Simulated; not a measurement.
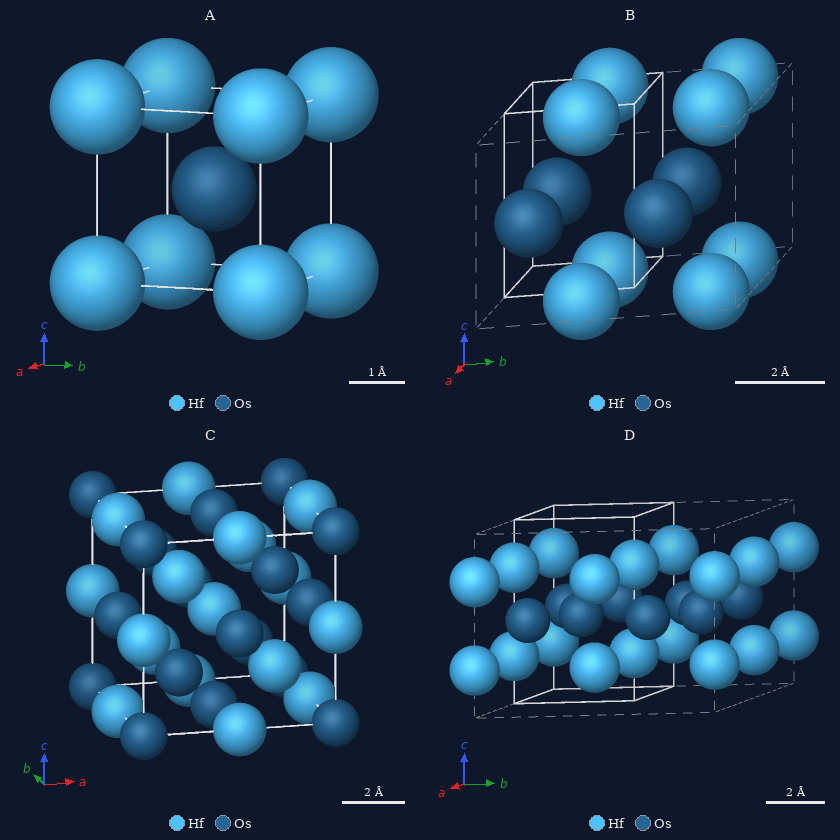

Four structures of HfOs, each relaxed to rest (conventional cells in solid outline, small ones repeated, each panel with its own scale). Method: DFT PBE, scalar-relativistic, plane waves, PAW, without spin polarisation.

**What are the structures shown?**

A: caesium chloride (CsCl, B2) type, Pm-3m; B: 2 atoms a cell on a primitive hexagonal lattice, P-6m2; C: 16 atoms a cell on a face-centred cubic lattice, Fd-3m; D: 4 atoms a cell on a primitive hexagonal lattice, P6/mmm.

**Which of these is lowest in energy, and how far above it do the others lie?**

A, then C (+610 meV/atom), B (+682 meV/atom) and D (+1096 meV/atom), energies at zero smearing.

**Collect the results in a table.**

| panel | structure | E − E(lowest) (meV/atom) | volume (Å³/atom) | gap (eV) |
| --- | --- | --- | --- | --- |
| A | Pm-3m | 0 | 17.3 | metal |
| C | Fd-3m | 610 | 17.1 | metal |
| B | P-6m2 | 682 | 17.8 | metal |
| D | P6/mmm | 1096 | 25.1 | metal |

Some of these may be structure types tried for this composition rather than known phases, and the most stable form need not be among them. Gaps are taken on the k-mesh, the band path or extra points of each run.

Cost: 4 timed runs behind this (PBE cell relaxation; inputs of 2 to 4 atoms) took 29 s to 2.9 min of wall time each, on one thread of Arm Neoverse V2 or Intel Xeon Platinum 8375C (Ice Lake), where recorded. Some hosts were shared, so the times are rough. The program was a development build.
